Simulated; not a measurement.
## Geometry relaxation of Mo13Te28 (charge −2) (part 1 of 3)

Mo13Te28 (defect cell, 41 atoms in the cell, total charge −2), computed with DFT PBE+D3(BJ), scalar-relativistic, plane waves, PAW, no spin polarisation.

The structure derives from a Materials Project entry. It belongs to a series of runs on one base structure; here: Mo vacancy (site d), charge -2, atoms relaxed at the host's cell.

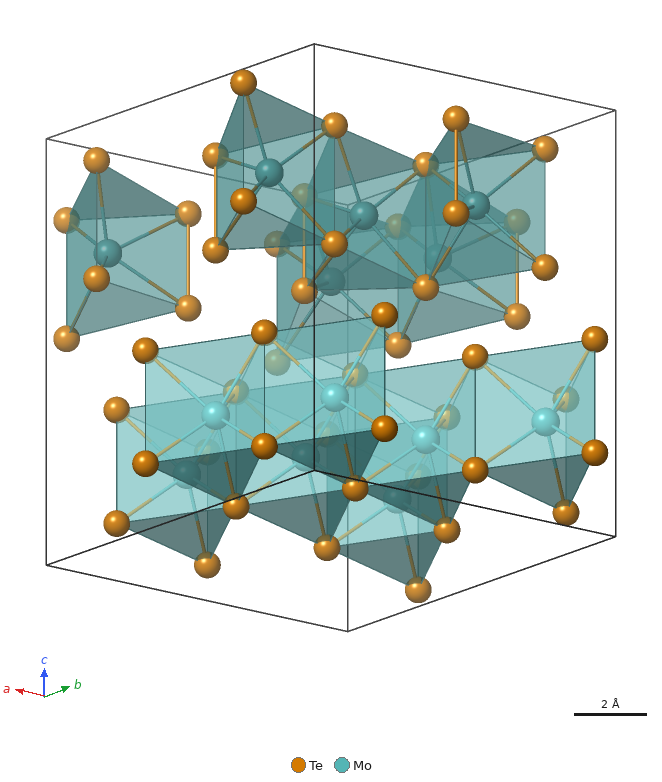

The structure as given in the input (polyhedral view of the cell of the calculation, seen at an oblique angle; polyhedra are completed across the faces of the cell). An atom can appear more than once, as a periodic image.

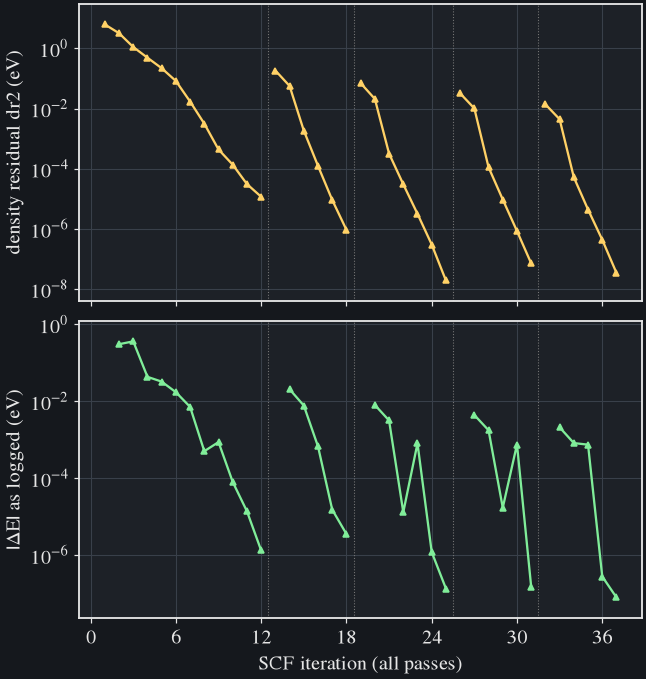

Convergence of the self-consistent field: density residual dr2 and size of the energy change against the SCF iteration. The dotted lines part the SCF passes of the relaxation: geometry steps, rejected trials and re-solves on a re-selected basis. The 5 passes take 6 to 12 iterations each, 37 in all.

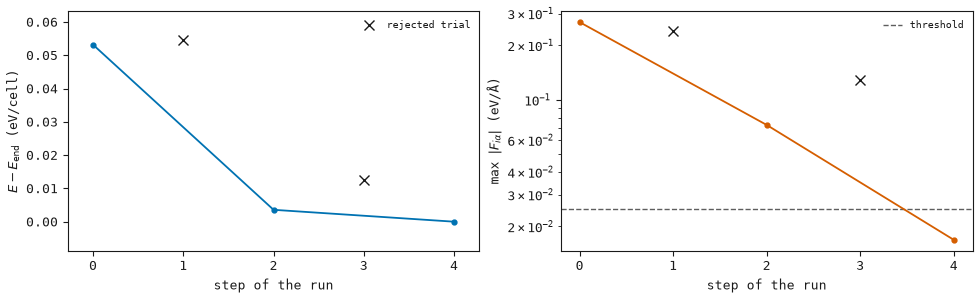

Progress of the relaxation, step by step (the first geometry is step 0 here and step 1 in the log).

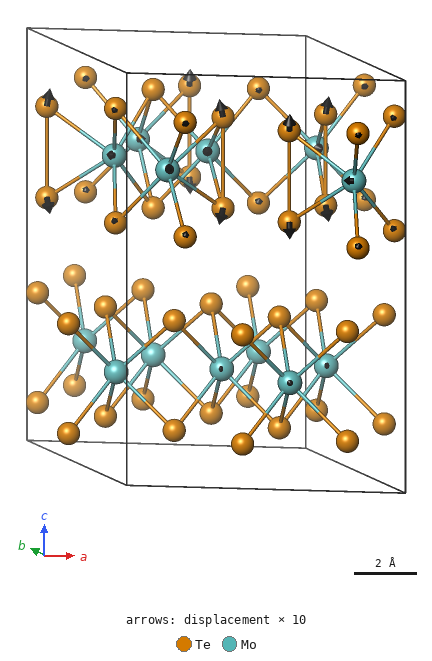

The starting structure with the displacements as black arrows, magnified 10 times (ball-and-stick view of the cell of the calculation, with bonded neighbours outside it, seen slightly off an axis). The largest moves, 0.060 Å, are those of Te15, Te16 and Te20. Largest moves by element: Te 0.060 Å, Mo 0.034 Å. The lattice vectors keep their values. Among the contacts that change: Te13–Te20 3.031 → 3.146 Å, Te1–Mo35 2.720 → 2.725 Å, Te10–Mo29 2.683 → 2.678 Å. Among the angles that change: Te8–Mo34–Te15 67.0° → 69.8°, Te8–Mo32–Te15 66.5° → 69.4°. The energy falls by 53.2 meV per cell of the calculation in 4 geometry steps. The largest force component goes from 0.27 to 0.017 eV/Å. The line search rejected the trial steps at points 1, 3 (counted from 0) and went back. (Atoms are counted from 1 in the order of the input.)

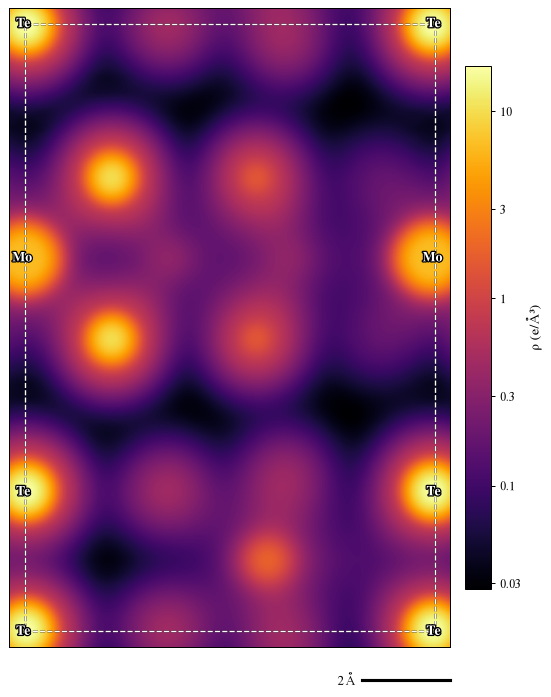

Valence electron density on the (100) plane of the calculation cell. The section cuts through Te and Mo sites. Te–Te (3.15 Å): the density is about 0.24 e/Å³ at the midpoint. Away from the nuclei the density in this plane falls to 0.03 e/Å³ at its lowest. The fields are those of the smooth PAW valence density.

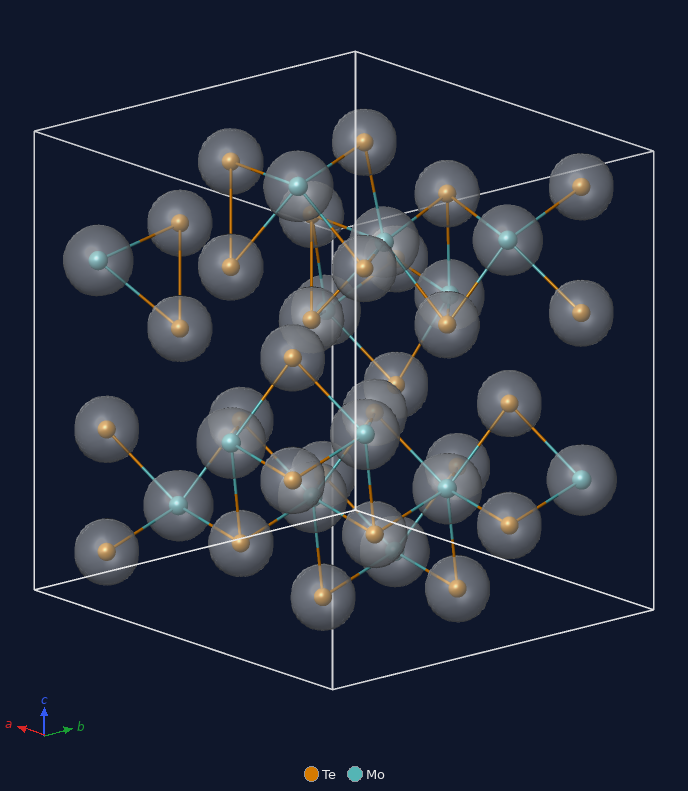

Isosurface of the valence charge density (pseudo) at 1 e/Å³ (grey), seen at an oblique angle. Sticks mark near contacts. The outline is the calculation cell. At this value the density breaks into separate islands; it holds about 65 % of the electrons treated as valence (semicore included). It is pinched off along the Te–Mo (2.68 Å), Te–Te (3.15 Å), Te–Mo (2.72 Å) and Te–Mo (2.76 Å) contacts. On the grid the lowest density along these lines, outside the cores, is 0.46 e/Å³ (Te–Mo, 2.68 Å), 0.24 e/Å³ (Te–Te, 3.15 Å), 0.44 e/Å³ (Te–Mo, 2.72 Å) and 0.43 e/Å³ (Te–Mo, 2.76 Å).

These pictures come from the run below.

## Input file
```yaml
crystal:
  lattice:
    - [1.7484856996, -9.085398204, 0.0]
    - [6.9939427984, 6.056932136, 0.0]
    - [0.0, 0.0, 13.7021675325]
  atoms:
    - { symbol: Te, position: [0.6666666667, 0.3333333333, 0.1158568332] }
    - { symbol: Te, position: [0.2389221392, 0.1913352412, 0.1169640343] }
    - { symbol: Te, position: [0.8086647588, 0.047586898, 0.1169640343] }
    - { symbol: Te, position: [0.5238507696, 0.6177085547, 0.1175967541] }
    - { symbol: Te, position: [0.0938577851, 0.4761492304, 0.1175967541] }
    - { symbol: Te, position: [0.3822914453, 0.9061422149, 0.1175967541] }
    - { symbol: Te, position: [0.952413102, 0.7610778608, 0.1169640343] }
    - { symbol: Te, position: [0.8988579356, 0.5181200334, 0.6393755925] }
    - { symbol: Te, position: [0.4818799666, 0.3807379021, 0.6393755925] }
    - { symbol: Te, position: [0.0458787587, 0.2393230987, 0.6112686517] }
    - { symbol: Te, position: [0.7606769013, 0.8065556601, 0.6112686517] }
    - { symbol: Te, position: [0.3333333333, 0.6666666667, 0.6065725931] }
    - { symbol: Te, position: [0.6192620979, 0.1011420644, 0.6393755925] }
    - { symbol: Te, position: [0.1934443399, 0.9541212413, 0.6112686517] }
    - { symbol: Te, position: [0.8988506991, 0.5181058144, 0.8605805955] }
    - { symbol: Te, position: [0.4818941856, 0.3807448847, 0.8605805955] }
    - { symbol: Te, position: [0.045892103, 0.2393310268, 0.8887102217] }
    - { symbol: Te, position: [0.7606689732, 0.8065610762, 0.8887102217] }
    - { symbol: Te, position: [0.3333333333, 0.6666666667, 0.893399789] }
    - { symbol: Te, position: [0.6192551153, 0.1011493009, 0.8605805955] }
    - { symbol: Te, position: [0.1934389238, 0.954107897, 0.8887102217] }
    - { symbol: Te, position: [0.6666666667, 0.3333333333, 0.384141503] }
    - { symbol: Te, position: [0.2389368487, 0.1913402073, 0.3830740057] }
    - { symbol: Te, position: [0.8086597927, 0.0475966415, 0.3830740057] }
    - { symbol: Te, position: [0.5238713958, 0.6177111341, 0.3824381527] }
    - { symbol: Te, position: [0.0938397383, 0.4761286042, 0.3824381527] }
    - { symbol: Te, position: [0.3822888659, 0.9061602617, 0.3824381527] }
    - { symbol: Te, position: [0.9524033585, 0.7610631513, 0.3830740057] }
    - { symbol: Mo, position: [0.2082455218, 0.1718280028, 0.7499811909] }
    - { symbol: Mo, position: [0.8281719972, 0.036417519, 0.7499811909] }
    - { symbol: Mo, position: [0.5223061838, 0.6482121486, 0.749983814] }
    - { symbol: Mo, position: [0.1259059648, 0.4776938162, 0.749983814] }
    - { symbol: Mo, position: [0.3517878514, 0.8740940352, 0.749983814] }
    - { symbol: Mo, position: [0.963582481, 0.7917544782, 0.7499811909] }
    - { symbol: Mo, position: [0.9028176523, 0.5230090338, 0.2500098463] }
    - { symbol: Mo, position: [0.4769909662, 0.3798086185, 0.2500098463] }
    - { symbol: Mo, position: [0.0474060066, 0.2375647881, 0.2500120511] }
    - { symbol: Mo, position: [0.7624352119, 0.8098412184, 0.2500120511] }
    - { symbol: Mo, position: [0.3333333333, 0.6666666667, 0.2500223047] }
    - { symbol: Mo, position: [0.6201913815, 0.0971823477, 0.2500098463] }
    - { symbol: Mo, position: [0.1901587816, 0.9525939934, 0.2500120511] }
  host:
    lattice:
      - [3.4969713992, 0.0, 0.0]
      - [-1.7484856996, 3.028466068, 0.0]
      - [0.0, 0.0, 13.7021675325]
    atoms:
      - { symbol: Te, position: [0.3333333333, 0.6666666667, 0.1173720661] }
      - { symbol: Te, position: [0.6666666667, 0.3333333333, 0.6174164537] }
      - { symbol: Te, position: [0.6666666667, 0.3333333333, 0.8826279339] }
      - { symbol: Te, position: [0.3333333333, 0.6666666667, 0.3825835463] }
      - { symbol: Mo, position: [0.3333333333, 0.6666666667, 0.7500222449] }
      - { symbol: Mo, position: [0.6666666667, 0.3333333333, 0.2499777551] }
total_charge: -2
basis:
  ecutwfc: 420
  xc_grid: 2
kpoints:
  mp_grid: { grid: [2, 2, 2], shift: [0.0, 0.0, 0.0] }
hamiltonian:
  xc: pbe
  dispersion: d3bj
scf:
  occupations: { method: gaussian, width: 0.01 }
output:
  forces: true
  stress: false
  eigenvalues: true
  charged_corrections:
    defect_position: [0.66666667, 0.33333333, 0.75002224]
    epsilon: [[22.4657, 0.0, 0.0], [0.0, 22.4657, 0.0], [0.0, 0.0, 13.2062]]
  write_density: true
  write_potential: true
  elf: true
  volumetric_format: npy
relax:
  adjacent_minimum: "off"
  f_tol: 0.025
  max_steps: 45
```

Launch command:
```bash
dft run input.yaml --threads 4 --pin off --max-ram 10240MiB --backend cpu --events-out ev --progress --plain --runs-dir out
```

## Output
```
Engine: dft, x86_64-unknown-linux-gnu
Pseudopotentials: kind: paw
Pseudopotential: Te, paw, valence charge 16, recommended cutoff 420 eV (normal), Te.paw
Pseudopotential: Mo, paw, valence charge 14, recommended cutoff 420 eV (normal), Mo.paw
Functional definition: PBE
  parameter kappa = 0.804
  parameter beta = 0.06672455060314922
  exchange = pbe_x(kappa = kappa, mu = beta*pi^2/3)
  correlation = pbe_c(beta = beta)
Crystal: 41 atoms, lattice volume = 1015.786 Å³
Basis set: ecut = 420 eV, 19917 PW (Γ), exchange–correlation on 128×128×192 points (8 copies of the dense FFT grid, shifted against one another)
Bands: 380, of which v1, the nominal top of the filled ones, is band 316 counted from 1 (315 counted from 0)
Symmetry: 3 space group operations
Space group: P3 (ITA 143), of the structure as read, at distance tolerance 1.0e-4 Å
k-points: 4 of 8
Non-local potential: Te, projectors of the file, l = 0: 2, l = 1: 2, l = 2: 2, l = 3: 2
Non-local potential: Mo, projectors of the file, l = 0: 3, l = 1: 2, l = 2: 2, l = 3: 1
PAW form: soft (Blöchl's): semilocal exchange-correlation on the pseudo side does not see the compensation charge
PAW one-centre angular grid: Te, 590 points (default); XC on 64 Gauss nodes
PAW one-centre angular grid: Mo, 590 points (default); XC on 64 Gauss nodes
Initial density: superposition of atomic densities (neutral atoms scaled as one to the charged cell's electrons: chi_scale 0, normalization atom), corrected by the library's trained network
Initial wavefunctions: pseudopotential atomic-orbital guess
Functional: x = pbe(κ = 0.804, μ = 0.2195149727645171), c = pbe(β = 0.06672455060314922)
SCF iter   1: F=—  HF=-259870.879852 eV  |F-HF|=—  |Δ(HF+E_count)|=         —  Δρ=1.32e-2  dr2=6.25e0  ethr=1.77e-3  ⟨swp⟩=6.0  Hψ=5519  notcnv=0  defer=7
preconditioner: auto → LDOS  [metal: Δε(μ)=0.011 eV  Ē_g=7.389 eV  σ=0.010 eV  W_gap=0.48  n_scr=286 (ndim 8)  ℏωp=18.3 eV  f_vac=0.014  D(μ)=59.18/eV (n_scr^D=578)  β→1.0]
SCF iter   2: F=—  HF=-259870.572663 eV  |F-HF|=—  |Δ(HF+E_count)|=   3.07e-1  Δρ=1.12e-2  dr2=3.19e0  ethr=9.89e-4  ⟨swp⟩=3.5  Hψ=2992  notcnv=0  defer=225
SCF iter   3: F=—  HF=-259870.208654 eV  |F-HF|=—  |Δ(HF+E_count)|=   3.64e-1  Δρ=4.85e-3  dr2=1.11e0  ethr=5.05e-4  ⟨swp⟩=3.0  Hψ=1720  notcnv=0  defer=225
SCF iter   4: F=—  HF=-259870.165221 eV  |F-HF|=—  |Δ(HF+E_count)|=   4.34e-2  Δρ=2.89e-3  dr2=4.89e-1  ethr=1.75e-4  ⟨swp⟩=2.5  Hψ=1672  notcnv=0  defer=221
SCF iter   5: F=—  HF=-259870.132648 eV  |F-HF|=—  |Δ(HF+E_count)|=   3.26e-2  Δρ=1.93e-3  dr2=2.19e-1  ethr=7.74e-5  ⟨swp⟩=1.8  Hψ=1588  notcnv=0  defer=221
SCF iter   6: F=—  HF=-259870.115382 eV  |F-HF|=—  |Δ(HF+E_count)|=   1.73e-2  Δρ=1.29e-3  dr2=8.24e-2  ethr=3.47e-5  ⟨swp⟩=2.2  Hψ=1403  notcnv=0  defer=224
SCF iter   7: F=—  HF=-259870.108210 eV  |F-HF|=—  |Δ(HF+E_count)|=   7.17e-3  Δρ=6.55e-4  dr2=1.71e-2  ethr=1.30e-5  ⟨swp⟩=2.5  Hψ=1694  notcnv=0  defer=224
SCF iter   8: F=—  HF=-259870.107705 eV  |F-HF|=—  |Δ(HF+E_count)|=   5.05e-4  Δρ=3.27e-4  dr2=3.14e-3  ethr=2.70e-6  ⟨swp⟩=2.2  Hψ=2446  notcnv=0  defer=224
SCF iter   9: F=—  HF=-259870.108576 eV  |F-HF|=—  |Δ(HF+E_count)|=   8.71e-4  Δρ=1.39e-4  dr2=4.36e-4  ethr=4.97e-7  ⟨swp⟩=2.0  Hψ=2607  notcnv=0  defer=224
SCF iter  10: F=—  HF=-259870.108656 eV  |F-HF|=—  |Δ(HF+E_count)|=   7.99e-5  Δρ=6.33e-5  dr2=1.36e-4  ethr=6.90e-8  ⟨swp⟩=2.0  Hψ=2239  notcnv=0  defer=224
SCF iter  11: F=—  HF=-259870.108670 eV  |F-HF|=—  |Δ(HF+E_count)|=   1.38e-5  Δρ=3.32e-5  dr2=3.09e-5  ethr=2.15e-8  ⟨swp⟩=2.0  Hψ=1681  notcnv=0  defer=224
SCF iter  12: F=-259870.108661 eV  HF=-259870.108671 eV  |F-HF|=9.51e-6  |Δ(HF+E_count)|=   1.32e-6  Δρ=1.91e-5  dr2=1.17e-5  ethr=2.47e-9  ⟨swp⟩=18.2  Hψ=15440  notcnv=0
SCF 1 converged in 12 iterations: F = -259870.108661 eV  dr2 = 1.17e-5
  greatest PAW one-centre occupation: 0.998 electrons in one spin orbital (limit 2), on the Mo atom at site 33 (counted from 0), in its partial waves of l = 0
relax step   1: F+E_penalty+E_count = -259870.10866148 eV  Δ(F+E_penalty+E_count) = +0.000e0 eV  max|allowed force component| = 2.690e-1 eV/Å  Δτ_max = 0.0000 Å  (12 SCF iters, dr2 threshold 1.56e-5 eV, accepted)
Initial density: handed on by an earlier stage of this run
Initial wavefunctions: those handed on with the density
iter 1 solved again at ethr=2.86e-5 eV; its pass at ethr=3.10e-3 eV (dr2=1.81e-1 eV) is discarded
```

The PBE+D3(BJ) relaxation behind this (41 atoms in its input) took 1.7 min (wall time) on 4 threads of Intel Xeon 6975P-C (Granite Rapids), with a peak memory of 6.3 GiB. The machine was shared with other jobs. The program was a development build.
